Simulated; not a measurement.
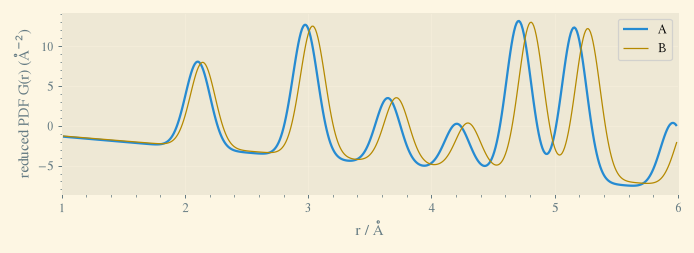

Computed X-ray G(r), with each pair weighted by the product of the atomic numbers (X-ray weights at Q = 0) and a uniform peak width σ = 0.10 Å. Both curves are of MgO in space group Fm-3m, for two cells of different size. A: the input geometry of an electronic-structure calculation (not necessarily at equilibrium); B: the input geometry of an electronic-structure calculation (not necessarily at equilibrium).

Which cell is the larger, and by how much?

Cell B is larger: the volume of B is 6.3 % above that of A (9.35 and 9.93 Å³ per atom), a mean linear change of 2.1 %. The shortest distance is 2.106 Å in A and 2.150 Å in B.

Give both cells.

Cell A: a = 4.213 Å, b = 4.213 Å, c = 4.213 Å, α = 90.00°, β = 90.00°, γ = 90.00°
Cell B: a = 4.299 Å, b = 4.299 Å, c = 4.299 Å, α = 90.00°, β = 90.00°, γ = 90.00°

Timing: of two timed runs behind this (inputs of 2 atoms), the shorter took 0.25 s of wall time and the longer 0.45 s, on 2 threads of AMD EPYC 9R45 (Zen 5) or Arm Neoverse V2. The hosts were shared, and the program was a development build.
